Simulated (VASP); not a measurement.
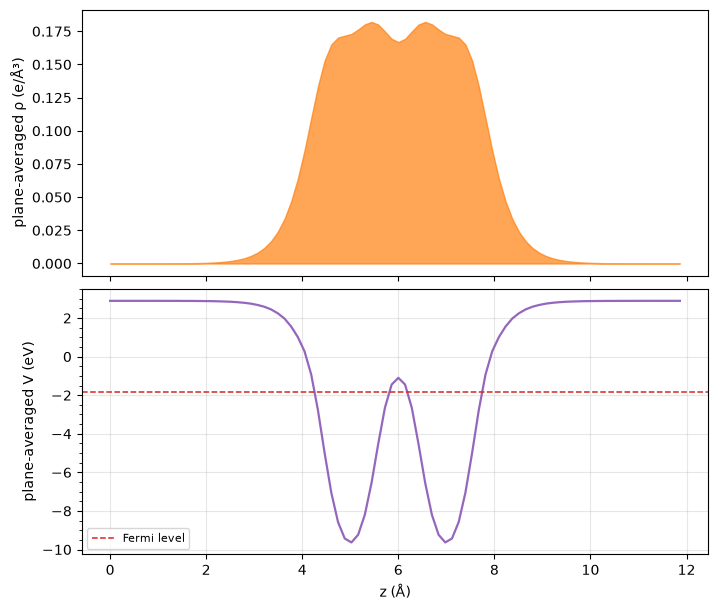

Figure 1: AlAs (slab). Plane average of the electrostatic potential energy of an electron and of the valence pseudo-density across the slab.

Not relaxed (largest force 1.3 eV/Å).

Computed with Kohn-Sham DFT of a periodic cell, LDA, VASP PAW LDA potentials, recommended in VASP.

The density is the valence pseudo-density of a PAW calculation; it isn't the true density close to the nuclei.

```
Al As
1.0
     5.66080    0.00000    0.00000
     0.00000    4.00279    0.00000
     0.00000    0.00000   12.00140
Al As
2 2
Direct
  0.50000 0.50000 0.41662
  0.00000 0.00000 0.58338
  0.75000 0.00000 0.41662
  0.25000 0.50000 0.58338
```

### How far above the Fermi level of the calculation is the vacuum level?

4.7 eV. The slab has a gap, so where the Fermi level lies in it, or at its edge, is a convention, and this isn't a work function in the metallic sense.

### How thick is the slab, and how wide the vacuum?

The outermost nuclei are 2.0 Å apart, in 2 atomic planes; the rest of the cell's height, 10.0 Å, is vacuum.

Run time: the VASP run behind this took 14 s on 2 MPI ranks of Intel Xeon Platinum 8488C (Sapphire Rapids). Launch command: `mpirun -np 2 vasp_std > vasp.out`. The host was shared with other jobs.
